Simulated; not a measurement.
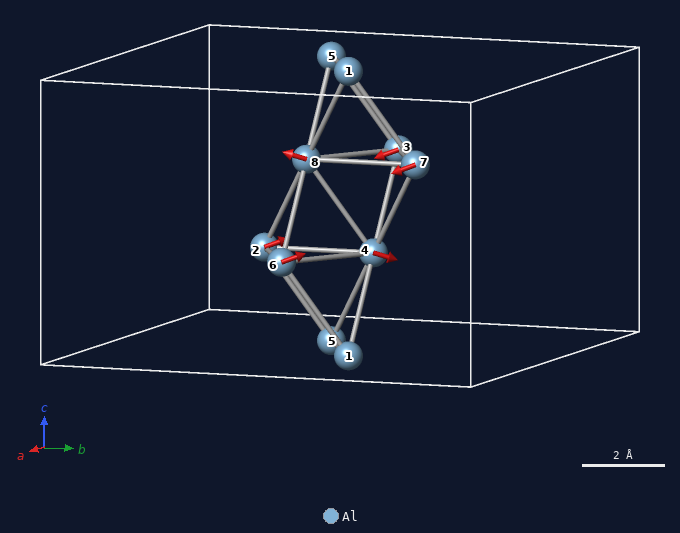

This is a relaxation of a wire of composition Al. The starting structure is drawn; red arrows show the displacements (the part carried along by the change of the cell is left out), at their true length.

The picture is a ball-and-stick view of the cell of the calculation, with the vacuum cut short, seen slightly off an axis.

Case: wire along [1 1 1], 8 atoms a period.

The calculation used DFT PBE, scalar-relativistic, plane waves, PAW. (plane-wave cutoff 420 eV; k-point mesh 1 × 1 × 8; occupations gaussian; smearing width 0.05 eV; no spin polarisation; cell relaxed at fixed a, b, alpha, beta, gamma; force threshold 0.02 eV/Å; at most 45 steps)

> Describe the change and its energy.

The energy falls by 2.110 eV per cell of the calculation in 6 accepted moves (8 points after the start). The largest force component goes from 0.58 to 0.012 eV/Å. The line search rejected the trial step at point 5 of the run, counted from 0. At 1 point the geometry stayed and the basis and grid were re-selected for the new cell (energy shift of 2.0 meV per cell of the calculation at most each time). The largest moves relative to the structure's centre, 0.64 Å, are those of Al2, Al3, Al4, Al6, Al7 and Al8. Along the periodic axis the drawn cell goes c 7.000 → 6.251 Å (−10.7 %). Some distances before and after: Al2–Al3 4.041 → 2.674 Å, Al4–Al8 2.858 → 3.783 Å, Al1–Al6 2.858 → 2.519 Å, Al2–Al8 2.858 → 2.551 Å. Among the angles between lasting bonds that change: Al1–Al4–Al3 180.0° → 140.2°, Al2–Al4–Al3 90.0° → 58.4°, Al4–Al2–Al8 60.0° → 87.8°.

Limits of the set-up: the k-point mesh may be coarse for a cell with partly filled bands.

The PBE cell relaxation behind this (8 atoms in its input) took 32 s of wall time on 4 threads of Arm Neoverse V2, with a peak memory of 1.3 GiB. Launch command: `dft run input.yaml --threads 4 --pin off --max-ram 11264MiB --backend cpu --events-out ev --progress --plain --runs-dir out`. The host was shared with other jobs. The program was a development build.
